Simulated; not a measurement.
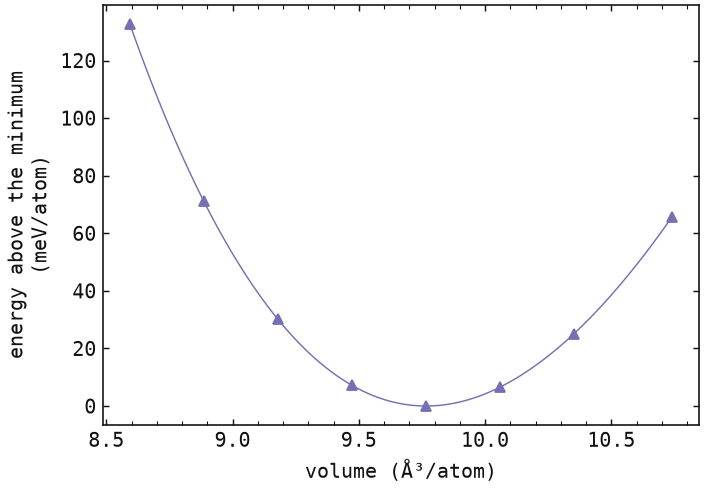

Plotted: energy above the minimum against volume.

How it was computed, with an electronic-structure code: third-order Birch-Murnaghan fit to density functional energies at scaled volumes of the given relaxed cell, shape and atoms relaxed at each volume (as far as symmetry leaves them free); energies count from the fitted minimum; plane waves with PAW datasets, Γ-centred k mesh. Level: PBE, no spin polarisation.

For which of these solids was it computed?
A. Si₃N₄, I-43d (No. 220)
B. NiGe, Pnma (No. 62)
C. Ge₂Pt, Pnnm (No. 58)
D. Ta₄C₃, Pm-3m (No. 221)

A, Si₃N₄: energy above the minimum from −0.1 meV/atom to 132.7 meV/atom, V0 9.766 Å³/atom, B0 250 GPa. The others give: NiGe, energy above the minimum from 0.0 meV/atom to 105.2 meV/atom, V0 13.72 Å³/atom, B0 133 GPa; Ta₄C₃, energy above the minimum from 0.0 meV/atom to 204.5 meV/atom, V0 12.5 Å³/atom, B0 293 GPa; Ge₂Pt, energy above the minimum from 0.0 meV/atom to 113.7 meV/atom, V0 18.28 Å³/atom, B0 97.2 GPa.

For NiGe, limits of the calculation: no spin polarisation, a magnetic state may lie lower.

Timing: 31 of the runs behind this (inputs of 6 to 14 atoms) needed 9.5 s to 5.3 min of wall time each (median 22 s), on 1 to 4 threads of various AMD EPYC, Arm Neoverse and Intel Xeon processors. The hosts were shared with other jobs. The program was a development build.
